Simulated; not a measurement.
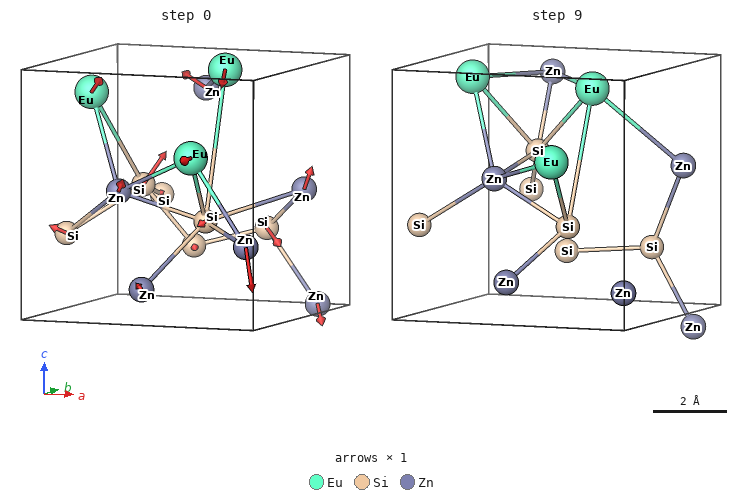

The structure of an amorphous cell of composition EuZn2Si2 (coarse preliminary run) before (left) and after (right) a relaxation, at one scale. The red arrows give the displacements, at their true length.

Style: ball-and-stick. Shown: the cell of the calculation, slightly off an axis.

These are results of DFT PBE, scalar-relativistic, plane waves, PAW, not measurements. (plane-wave cutoff 420 eV; k-point mesh 1 × 1 × 1; occupations gaussian; smearing width 0.1 eV; collinear spin; atoms relaxed in a fixed cell; force threshold 0.3 eV/Å; at most 10 steps)

Question: Describe what moved and what it gained.

Answer: The relaxation stopped without meeting its thresholds, so the last structure isn't shown to be converged. It used up its limit of 10 steps. The largest move is that of a Zn atom, 1.28 Å roughly along −c. Largest moves by element: Zn 1.28 Å, Si 1.13 Å, Eu 0.79 Å. The lattice vectors keep their values. Near-neighbour distances that change, for instance: Eu–Si 4.801 → 3.367 Å, Zn–Zn 4.014 → 2.585 Å, Si–Si 2.538 → 3.898 Å, Eu–Si 4.627 → 3.324 Å. New near contacts form, among them: Eu–Zn (3.76 → 3.01 Å), Eu–Zn (4.38 → 3.16 Å). Near contacts open, among them: Eu–Zn (2.93 → 4.13 Å), Si–Si (2.21 → 2.89 Å). Among the angles between lasting bonds that change: Si–Zn–Zn 123.8° → 176.7°, Eu–Zn–Eu 118.5° → 75.3°, Eu–Si–Zn 90.2° → 131.2°. After 9 geometry steps the energy has fallen by 622 meV per atom. Largest force component: 3.6 eV/Å at the start, 0.32 eV/Å at the end.

Limits of the set-up: the periodic images lie only 7.0 Å apart, so the values are limited by the cell's size; 4f states are treated without a Hubbard U.

The PBE relaxation behind this (15 atoms in its input) lasted 23 s of wall time on 8 threads of Arm Neoverse V1, with a peak memory of 0.61 GiB. Launch command: `dft run input.yaml --threads 8 --pin off --max-ram 14336MiB --backend cpu --events-out ev --progress --plain --runs-dir out`. The host was shared, and the program was a development build.
